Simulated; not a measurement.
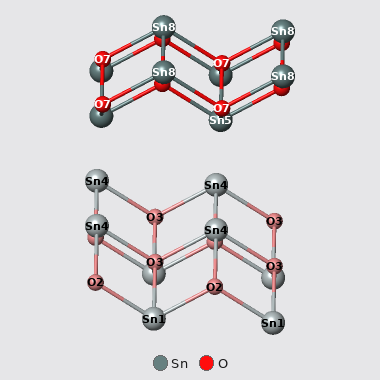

The system is a bilayer of two SnO sheets (8 atoms in the cell); the picture shows the structure at the first grid point; the lower layer is drawn fainter. The upper layer of a bilayer is slid over the lower one; relaxed at each slide: nothing; the origin of the map has Sn5 above Sn4; the distance between the facing planes is held at 3.80 Å. Places are given modulo a cell vector. The map is drawn in real space over the plane of the slide. Grid: 8 × 8 points; 15 points were computed and 49 follow by symmetry. All energies are given in mJ/m² relative to the lowest grid point. At a held distance the lowest stacking need not be the one that binds best once the distance relaxes. Level of theory: DFT PBE+D3(BJ), scalar-relativistic, plane waves, PAW. Settings: cutoff 420 eV, k-mesh 7×7×1, gaussian smearing 0.05 eV, no spin polarisation.

Its coordinates:

```yaml
crystal:
  lattice:
    - [3.82016, 0.00000, 0.00000]
    - [0.00000, 3.82016, 0.00000]
    - [0.00000, 0.00000, 22.22608]
  atoms:
    - { symbol: Sn, position: [0.74999, 0.24999, 0.20246] }
    - { symbol: O, position: [0.24999, 0.24999, 0.25562] }
    - { symbol: O, position: [0.74999, 0.74999, 0.25562] }
    - { symbol: Sn, position: [0.24999, 0.74999, 0.30878] }
    - { symbol: Sn, position: [0.24999, 0.74999, 0.47975] }
    - { symbol: O, position: [0.75001, 0.74999, 0.53291] }
    - { symbol: O, position: [0.24999, 0.25000, 0.53291] }
    - { symbol: Sn, position: [0.75001, 0.25000, 0.58607] }
```

Range: slide of the upper layer along the first cell vector from 0.000 to 0.875; slide of the upper layer along the second cell vector from 0.000 to 0.875.

Predict the map.

Answer. The lowest grid point is at (4/8, 4/8) of the cell vectors. It is the only kind of minimum in the scanned range. The highest grid point, (0/8, 0/8) of the cell vectors, lies 250 mJ/m² above the lowest. On the interpolated surface the easiest way out of the lowest well to its copy in the next cell or period passes a barrier of about 70 mJ/m². Facing atoms of the upper layer at the lowest point: Sn above Sn of a deeper plane, the O behind them above O; at the highest: Sn above Sn, the O behind them above O.

```tsv
second ↓, first →	0/8	1/8	2/8	3/8	4/8	5/8	6/8	7/8
7/8	220	194	134	80	58	80	134	194
6/8	153	134	89	49	33	49	89	134
5/8	93	80	49	20	9	20	49	80
4/8	70	58	33	9	0	9	33	58
3/8	93	80	49	20	9	20	49	80
2/8	153	134	89	49	33	49	89	134
1/8	220	194	134	80	58	80	134	194
0/8	250	220	153	93	70	93	153	220
```

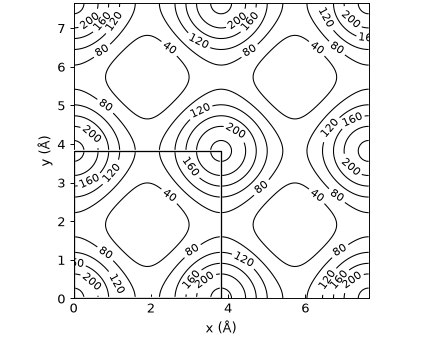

In the figure: contour lines labelled in mJ/m², the outline of one cell of the 2 × 2 shown. Between grid points the surface is interpolated.

Each point was launched as `dft run input.yaml --threads 2 --pin off --max-ram 6144MiB --backend cpu --events-out ev --progress --plain --runs-dir out`. Time for the 15 points that were run: 3.7 min on 2 threads of Intel(R) Xeon(R) 6975P-C (Granite Rapids), with other jobs on the host.

PAW datasets: the set soft_1.
